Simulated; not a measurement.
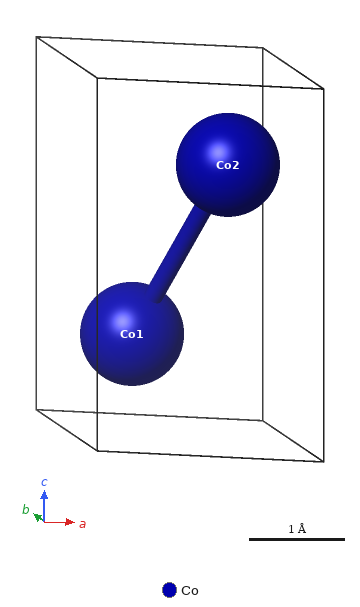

The input geometry (ball-and-stick view of the cell of the calculation, seen slightly off an axis; atoms are numbered from 1 in the order of the input). Near neighbours in the crystal (not all of them lie inside the picture): Co has 12 Co at 2.45 to 2.47 Å.

# Single-point calculation of Co

- system: Co (P6₃/mmc, 2 atoms in the cell)
- method: DFT, PBE, plane waves, PAW, spin-polarised

The structure derives from an entry of the Crystallography Open Database. Figures and captions count atoms from 1; the log counts them from 0 in places.

### The program's output
```
Warning: crystal.symmetry: narrowed to the stabiliser of the k-point mesh — unitary ops 24 → 8; excluded 16 operations that carry a point of the 18×18×10 mesh (shift [0.5, 0.5, 0.5]) off the mesh (the run samples exactly the mesh kpoints.mp_grid names, as under crystal.symmetry.detect: false, and its converged state has the mesh's symmetry, not the crystal's; ε∞, the Born charges and the force constants of a linear response (`dielectric:` by the response, `phonons.method: dfpt`) are averaged over those of the crystal's operations that the state keeps within a tolerance, where `mesh_tensors`, `unaveraged_element` or `gamma_mean_max_change_ev_ang2` stands beside them; a row that `dielectric.field_direction` solves alone is averaged likewise, with nothing beside; a Γ-centred mesh of equal divisions is mapped onto itself by every operation and keeps the whole group, as does a half-shifted one under kpoints.further_shifts: images)
Engine: dft, aarch64-unknown-linux-gnu
Pseudopotentials: kind: paw
Pseudopotential: Co, paw, valence charge 17, recommended cutoff 420 eV (normal), Co.paw
Functional definition: PBE
  parameter kappa = 0.804
  parameter beta = 0.06672455060314922
  exchange = pbe_x(kappa = kappa, mu = beta*pi^2/3)
  correlation = pbe_c(beta = beta)
Crystal: 2 atoms, lattice volume = 21.047 Å³
Basis set: ecut = 420 eV, 391 PW (Γ), exchange–correlation on 50×50×90 points (8 copies of the dense FFT grid, shifted against one another)
Bands: 23, of which v1, the nominal top of the filled ones, is band 17 counted from 1 (16 counted from 0)
Symmetry: 8 space group operations
k-points: 450 of 3240
Non-local potential: Co, projectors of the file, l = 0: 3, l = 1: 2, l = 2: 3, l = 3: 1
PAW form: soft (Blöchl's): semilocal exchange-correlation on the pseudo side does not see the compensation charge
PAW one-centre angular grid: Co, 590 points (default); XC on 64 Gauss nodes
Initial density: superposition of atomic densities (chi_scale 0.1, normalization cell)
Starting moments: Σ|m| = 3.68 μB on 2 of 2 sites
Initial wavefunctions: pseudopotential atomic-orbital guess
Functional: x = pbe(κ = 0.804, μ = 0.2195149727645171), c = pbe(β = 0.06672455060314922)
SCF iter   1: F=—  HF=-10251.623407 eV  |F-HF|=—  |Δ(HF+E_count)|=         —  Δρ=9.65e-2 (↑4.88e-2 ↓9.65e-2)  dr2=2.53e0  dr2_m=1.24e-1  M=3.358 μB ∫|m|=3.493 μB  β_m=0.30  ethr=3.10e-3  ⟨swp⟩=5.0  Hψ=78903  notcnv=0
Mixer restart at iter 1: flushing history
preconditioner: auto → none  [metal: Δε(μ)=0.001 eV  Ē_g=9.342 eV  σ=0.001 eV  W_gap=0.44  n_scr=8 (ndim 8)  ℏωp=34.3 eV  f_vac=0.000  D(μ)=2.63/eV (n_scr^D=36)  sad-step TF]
SCF iter   2: F=—  HF=-10250.849802 eV  |F-HF|=—  |Δ(HF+E_count)|=   7.74e-1  Δρ=4.11e-2 (↑1.53e-2 ↓4.11e-2)  dr2=1.76e-1  dr2_m=1.33e-1  M=3.398 μB ∫|m|=3.581 μB  β_m=0.36  ethr=3.10e-3  ⟨swp⟩=2.6  Hψ=38204  notcnv=0  defer=1435
SCF iter   3: F=—  HF=-10251.473401 eV  |F-HF|=—  |Δ(HF+E_count)|=   6.24e-1  Δρ=2.05e-2 (↑2.05e-2 ↓8.42e-3)  dr2=1.73e-2  dr2_m=3.45e-2  M=3.323 μB ∫|m|=3.556 μB  β_m=0.53  ethr=5.17e-4  ⟨swp⟩=2.2  Hψ=28389  notcnv=0  defer=1435
SCF iter   4: F=—  HF=-10252.061437 eV  |F-HF|=—  |Δ(HF+E_count)|=   5.88e-1  Δρ=1.78e-2 (↑1.78e-2 ↓9.05e-3)  dr2=7.95e-2  dr2_m=5.25e-3  M=3.254 μB ∫|m|=3.525 μB  β_m=0.53  ethr=5.09e-5  ⟨swp⟩=2.7  Hψ=42836  notcnv=0  defer=1436
SCF iter   5: F=—  HF=-10252.267071 eV  |F-HF|=—  |Δ(HF+E_count)|=   2.06e-1  Δρ=4.54e-3 (↑4.54e-3 ↓2.08e-3)  dr2=5.55e-3  dr2_m=5.63e-4  M=3.196 μB ∫|m|=3.495 μB  β_m=0.65  ethr=5.09e-5  ⟨swp⟩=2.9  Hψ=43047  notcnv=0  defer=1433
SCF iter   6: F=—  HF=-10252.287534 eV  |F-HF|=—  |Δ(HF+E_count)|=   2.05e-2  Δρ=1.51e-3 (↑1.51e-3 ↓5.59e-4)  dr2=2.49e-4  dr2_m=1.78e-4  M=3.188 μB ∫|m|=3.497 μB  β_m=0.76  ethr=1.63e-5  ⟨swp⟩=2.2  Hψ=37739  notcnv=0  defer=1413
SCF iter   7: F=—  HF=-10252.289377 eV  |F-HF|=—  |Δ(HF+E_count)|=   1.84e-3  Δρ=2.68e-4 (↑2.68e-4 ↓2.39e-4)  dr2=1.34e-6  dr2_m=1.10e-5  M=3.178 μB ∫|m|=3.493 μB  β_m=0.76  ethr=7.31e-7  ⟨swp⟩=2.4  Hψ=41459  notcnv=0  defer=1414
SCF iter   8: F=—  HF=-10252.289377 eV  |F-HF|=—  |Δ(HF+E_count)|=         —  Δρ=1.92e-4 (↑8.42e-5 ↓1.92e-4)  dr2=2.06e-6  dr2_m=3.40e-6  M=3.178 μB ∫|m|=3.493 μB  β_m=0.76  ethr=3.95e-9  ⟨swp⟩=2.1  Hψ=34539  notcnv=0  defer=1414
Mixer restart at iter 8: flushing history
iteration 8: the input's own smearing fills from here on; a Gaussian of 0.001 eV has filled iterations ahead of it
SCF iter   9: F=—  HF=-10252.289378 eV  |F-HF|=—  |Δ(HF+E_count)|=   1.57e-6  S|Δr|=    0.00e0  Δρ=1.48e-4 (↑1.48e-4 ↓8.16e-5)  dr2=5.54e-6  dr2_m=2.44e-7  M=3.178 μB ∫|m|=3.493 μB  β_m=0.67  ethr=3.95e-9  ⟨swp⟩=2.0  Hψ=38570  notcnv=0  defer=1414
SCF iter  10: F=—  HF=-10252.289378 eV  |F-HF|=—  |Δ(HF+E_count)|=   1.78e-7  S|Δr|=    0.00e0  Δρ=1.37e-4 (↑8.59e-5 ↓1.37e-4)  dr2=5.53e-6  dr2_m=1.72e-7  M=3.178 μB ∫|m|=3.493 μB  β_m=0.52  ethr=3.95e-9  ⟨swp⟩=2.1  Hψ=38701  notcnv=0  defer=1414
SCF iter  11: F=—  HF=-10252.289377 eV  |F-HF|=—  |Δ(HF+E_count)|=   1.07e-6  S|Δr|=    0.00e0  Δρ=2.10e-5 (↑1.48e-5 ↓2.10e-5)  dr2=1.31e-7  dr2_m=4.71e-9  M=3.178 μB ∫|m|=3.493 μB  β_m=0.56  ethr=3.95e-9  ⟨swp⟩=2.9  Hψ=37861  notcnv=0  defer=1414
SCF iter  12: F=-10252.289377 eV  HF=-10252.289377 eV  |F-HF|=7.73e-10  |Δ(HF+E_count)|=   2.51e-8  S|Δr|=    0.00e0  Δρ=3.61e-6 (↑1.94e-6 ↓3.61e-6)  dr2=1.78e-9  dr2_m=6.81e-10  M=3.178 μB ∫|m|=3.493 μB  ethr=2.94e-10  ⟨swp⟩=6.8  Hψ=69551  notcnv=0
SCF 1 converged in 12 iterations: F = -10252.289377 eV  dr2 = 1.78e-9
  greatest PAW one-centre occupation: 1.001 electrons in one spin orbital (limit 2), on the Co atom at site 1 (counted from 0), in its partial waves of l = 1
```

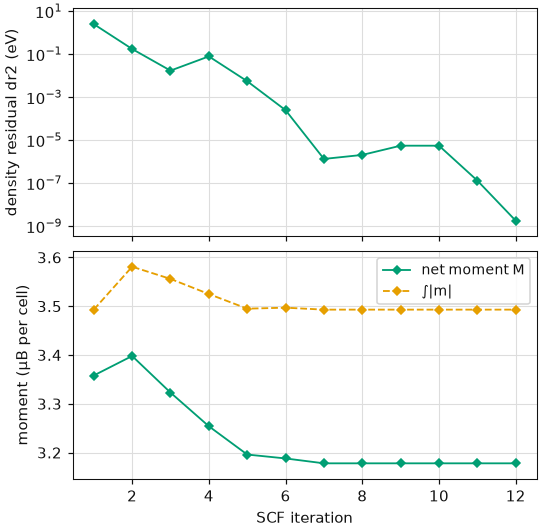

Convergence of the self-consistent field: density residual dr2 and magnetic moment against the SCF iteration. The residual falls unevenly and jumps up by a factor of two or more 2 times on the way down. The net moment goes from 3.4 to 3.2 μB per cell.

```
this state was not tested for a lower state beside it, because cold or Methfessel-Paxton smearing, or corrected tetrahedra, fill the levels in a way that the test cannot read (fill_not_monotonic; see scf.lower_state_search)
SCF converged after 12 iterations
Magnetization: 3.1779 μB (18.5889 up, 15.4111 down)
Absolute magnetization: 3.4946 μB (∫|ρ↑−ρ↓|, with the PAW one-centre terms)
Spin contamination: 0.0521 ħ² per cell (⟨S²⟩ above its minimum at these occupations)
Per-site moments (μB) at R_I (Å): [(1.6617333370025071, 1.0115546168933864), (1.661733337002507, 1.0115546168933864)]
Free energy (F): -10252.289377 eV
Harris-Foulkes:  -10252.289377 eV  (|F-HF|=7.73e-10)
Internal energy: -10252.289377 eV  (E = F + TS)
E sigma→0 (E₀):  -10252.289377 eV
Entropy (-TS):   0.000000 eV (0.000 meV/atom)
Fermi energy:    19.364302 eV
Step filling:    the computed levels leave a gap of 0.0013 eV = 1.3 smearing widths at the electron count; against every level under it full and every level over it empty, smearing changes F+E_penalty+E_count by +1.87e-4 meV and its σ→0 estimate by +1.42e-4 meV
--- Per-component energies (eV) ---
  E_band       = -465.601290
  E_kinetic    = 909.279307
  E_local      = -5577.533345  (includes V_loc(G=0)·N_el)
  E_nonlocal   = 908.052460
  E_hartree    = 2341.683466
  E_xc         = -318.742955
  E_vxc        = -411.373889  (∫ρ·V_xc dr)
  E_paw        = -3030.451459  (= ΣΔE_a)
  E_vpaw       = -977.388873  (= ΣTr[D̂ρ^β])
  E_aug_tail   = -0.000007  (compensation charges beyond the density's cutoff)
  E_ewald      = -5484.576845
  E_smearing   = 0.000000  (= −TS)
  E_closure    = -0.000000  (closes the sum)
  Σ components = -10252.289377   (vs F -10252.289377, Δ=0.00e0)
--- Forces (eV/Å), atoms counted from 1 ---
  atom   1  Co    -0.00238939     0.00137952     0.00000000
  atom   2  Co     0.00238939    -0.00137952    -0.00000000
  max |Σ_I F_I| component: 0.00e0 eV/Å
--- Stress (GPa, compression-positive) ---
        7.372012      -0.081554       0.000000
       -0.081554       7.277841       0.000000
        0.000000       0.000000       6.843843
  P = ⅓ Tr σ = 7.1646 GPa (71.646 kbar)
--- Band table (eV; the first three rows and the last of 900) ---
  k-point 0 ↑: bands = ["-76.6877", "-76.6239", "-40.1010", "-39.7980", "-39.7886", "-39.7470", "-39.7405", "-39.7352", "10.2946", "14.1059", "16.6006", "16.7776", "16.8361", "17.0475", "17.1063", "17.4296", "17.4377", "18.1167", "18.6247", "19.6679", "26.1327", "40.8863", "42.4545"]
  k-point 1 ↑: bands = ["-76.6846", "-76.6270", "-40.0838", "-39.7953", "-39.7860", "-39.7630", "-39.7449", "-39.7378", "10.4996", "14.0624", "16.5807", "16.7238", "16.7400", "16.9710", "17.0482", "17.5652", "17.5705", "17.8869", "18.6105", "19.1728", "27.2667", "40.8698", "42.5611"]
  k-point 2 ↑: bands = ["-76.6787", "-76.6330", "-40.0511", "-39.7963", "-39.7901", "-39.7809", "-39.7504", "-39.7428", "10.9001", "13.9121", "16.5485", "16.6190", "16.6711", "16.8188", "16.9524", "17.3473", "17.7759", "17.7765", "18.5705", "18.7887", "29.0492", "40.4133", "41.4716"]
  k-point 449 ↓: bands = ["-74.5800", "-74.5764", "-38.1113", "-38.0994", "-37.8489", "-37.8470", "-37.8326", "-37.8303", "15.1307", "15.2918", "16.8070", "16.9360", "19.1298", "19.2639", "19.5133", "19.8645", "20.7171", "20.7413", "21.2169", "21.9761", "27.8490", "28.0764", "37.6171"]
```

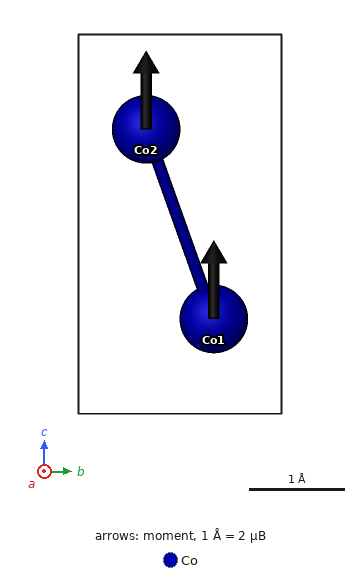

Magnetic moments of the sites as black arrows (ball-and-stick view of the cell of the calculation, along the a axis; atoms are numbered from 1 in the order of the input); small moments hardly show. The run is collinear, so the axis drawn is arbitrary. Site moments: Co1, Co2 (1.66 μB). They are counted near the atoms and needn't add up to the moment of the cell.

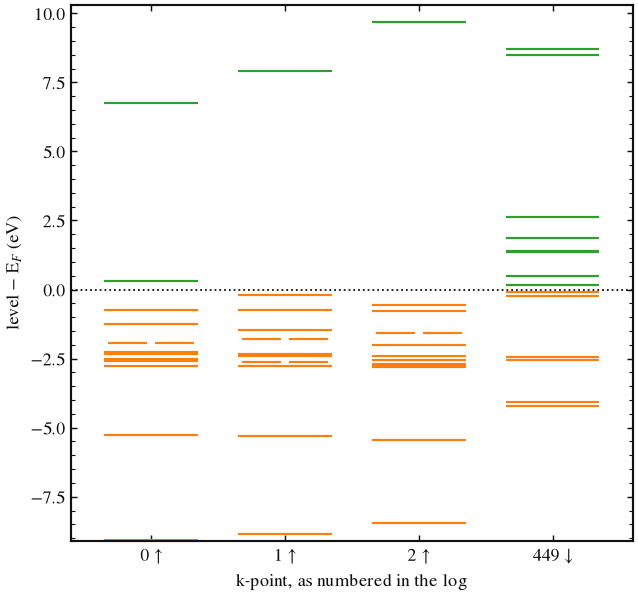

Kohn–Sham levels near the Fermi level (dotted) at the few k-points that the log prints; levels within 0.02 eV of each other stand side by side. The system is metallic on the full mesh.

The run was set up as follows.

### The input
```yaml
crystal:
  lattice:
    - [2.4673463004, 0.0, 0.0]
    - [-1.2336731502, 2.1367845761, 0.0]
    - [0.0, 0.0, 3.9921332035]
  atoms:
    - { symbol: Co, position: [0.3333333333, 0.6666666667, 0.25], spin: 1.84 }
    - { symbol: Co, position: [0.6666666667, 0.3333333333, 0.75], spin: 1.84 }
basis:
  ecutwfc: 420
  ecutrho_ratio: 9
kpoints:
  mp_grid: { grid: [18, 18, 10], shift: [0.5, 0.5, 0.5] }
hamiltonian:
  xc: pbe
scf:
  occupations: { method: methfessel_paxton, width: 0.001 }
output:
  forces: true
  eigenvalues: true
  stress: true
magnetization:
  spin_polarized: true
```

Launch command:
```bash
dft run input.yaml --threads 1 --pin off --max-ram 2560MiB --backend cpu --events-out ev --progress --plain --runs-dir out
```

### Results in brief

```json
{"quantity": "outcome", "value": "converged"}
{"quantity": "space group (tolerance 0.01 Å)", "value": "P6₃/mmc (194)"}
{"quantity": "electrons treated", "value": "34"}
{"quantity": "free energy", "value": "−10252.2894 eV"}
{"quantity": "Fermi energy", "value": "19.364 eV"}
{"quantity": "gap on the k-point mesh", "value": "none (metallic)"}
{"quantity": "net moment of the cell", "value": "3.18 μB"}
{"quantity": "integrated absolute moment", "value": "3.49 μB"}
{"quantity": "pressure", "value": "7.16 GPa"}
{"quantity": "largest force (length of the vector)", "value": "0.003 eV/Å"}
{"quantity": "hardware", "value": "1 thread of Arm Neoverse V2, 24 GiB of memory available, shared host"}
{"quantity": "wall time", "value": "29 s"}
{"quantity": "peak memory", "value": "0.61 GiB"}
```

### Notes

Settings noted for this run: scf.occupations.method set to methfessel_paxton (from gaussian); scf.occupations.width set to 0.001 (from 0.1); basis.ecutrho_ratio set to 9; kpoints.mp_grid.shift set to [0.5, 0.5, 0.5]. Warnings of the run: no lower state was ruled out; the k-point mesh lowers the symmetry that the run can use. The cell is under a pressure of 7.2 GPa at this level, so it is not at its volume of zero pressure.
